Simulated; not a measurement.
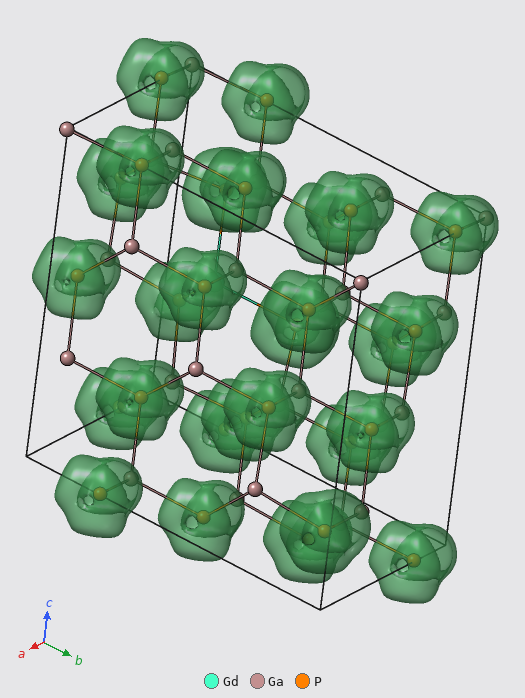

*GdGa$_{15}$P$_{16}$ (cell with a defect). Isosurface of the ELF at 0.7 (green), seen slightly off an axis. Core shells and regions of very low density are left out. Sticks mark near contacts.*

Spin-polarised.

Level of theory: DFT PBEsol, scalar-relativistic, plane waves, PAW.

Describe the localisation domains.

The ELF exceeds this value in 16 regions on P in which the atom's valence shell and bonds are merged, counted in one cell of 32 atoms. Any copies at cell faces, edges or corners count once. Profiles from the grid: Ga–P (2.32 Å): the ELF peaks at about 0.90 in the valence shell of P, 0.8 Å from its nucleus, and is about 0.75 at the midpoint. Gd–P (2.63 Å): the ELF peaks at about 0.90 in the valence shell of P, 0.8 Å from its nucleus, and is about 0.45 at the midpoint.

How are the moments arranged in this solution?

A single local moment; site moments Gd: +6.9 μB in one cell of 32 atoms.

The PBEsol relaxation behind this (32 atoms in its input) needed 64 s on 8 threads of Arm Neoverse V2, with a peak memory of 2.5 GiB. The host was shared with other jobs. The program was a development build.
